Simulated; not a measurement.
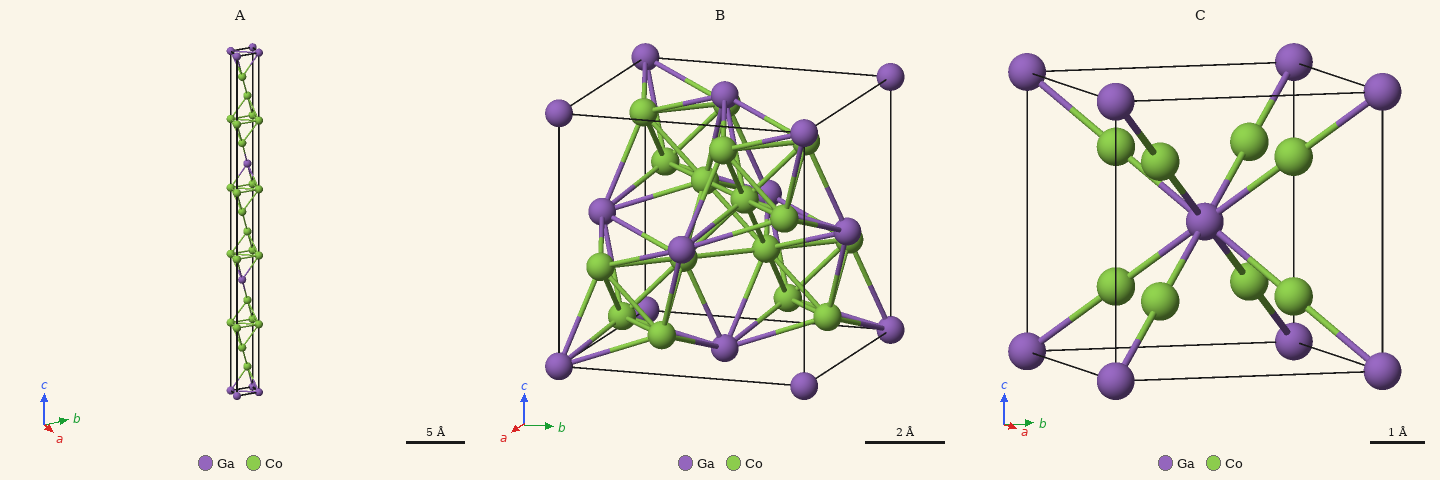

Three structures of GaCo$_{4}$, each relaxed to rest (conventional cells in solid outline, small ones repeated, each panel with its own scale). Method: DFT PBE, scalar-relativistic, plane waves, PAW, with collinear spins.

### Name the structure in each panel.

A: 15 atoms a cell on a rhombohedral (trigonal R) lattice, R-3m; B: 20 atoms a cell on a face-centred cubic lattice, F-43m; C: 10 atoms a cell on a body-centred cubic lattice, Im-3m.

### Which of these is lowest in energy, and how far above it do the others lie?

A, then B (+380 meV/atom) and C (+838 meV/atom), energies at zero smearing.

### Collect the results in a table.

| panel | structure | E − E(lowest) (meV/atom) | volume (Å³/atom) | gap (eV) |
| --- | --- | --- | --- | --- |
| A | R-3m | 0 | 11.7 | metal |
| B | F-43m | 380 | 14.6 | metal |
| C | Im-3m | 838 | 14.8 | metal |

Some of these may be structure types tried for this composition rather than known phases, and the most stable form need not be among them. Gaps are taken on the k-mesh, the band path or extra points of each run.

Run times: 3 timed runs behind this (inputs of 5 atoms) took 87 s to 4.7 min of wall time each, on 1 to 4 threads of AMD EPYC 7R43 (Zen 3) or Arm Neoverse V2. The hosts were shared with other jobs. The program was a development build.
